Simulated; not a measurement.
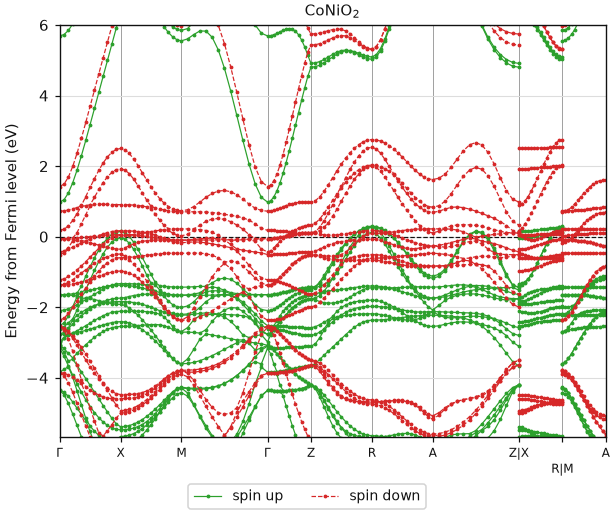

Band structure of CoNiO2, space group P4/mmm (No. 123), 4 atoms in the cell (a = 3.014 Å, c = 4.222 Å (tetragonal axes)). Level of theory: PBEsol, built-in PAW, collinear spin, ferromagnetic start, no spin-orbit coupling, 9×9×6 k mesh, 420 eV cutoff, Fermi-Dirac smearing of 0.05 eV. Energies are counted from the Fermi level.

A metal: bands cross the Fermi level along this path. At Z the nearest levels lie 0.42 eV below and 0.09 eV above the Fermi level.

The run ends ferromagnetic, with 4.55 μB a cell. Semilocal functionals often make such compounds metallic where correlation or magnetic order opens a gap, which also shifts bond lengths. The magnetic state is the one that this start led to; another may lie lower. The PAW data sets were made with another functional. The cell is at −12 GPa in this functional. The cell comes from a database of computed structures, and whether it is the stable form of this composition wasn't checked. Bands are joined in order of energy, so crossings between the computed points show as kinks or gaps.

A run of the PBEsol band structure behind this (4 atoms in its input) took 25 s (wall time) on one thread of Intel Xeon at 2.3 GHz, with a peak memory of 0.49 GiB. Launch command: `dft run input.yaml --threads 1 --pin off --max-ram 3584MiB --backend cpu --events-out ev --progress --plain --runs-dir out`. The host was shared, and the program was a development build.
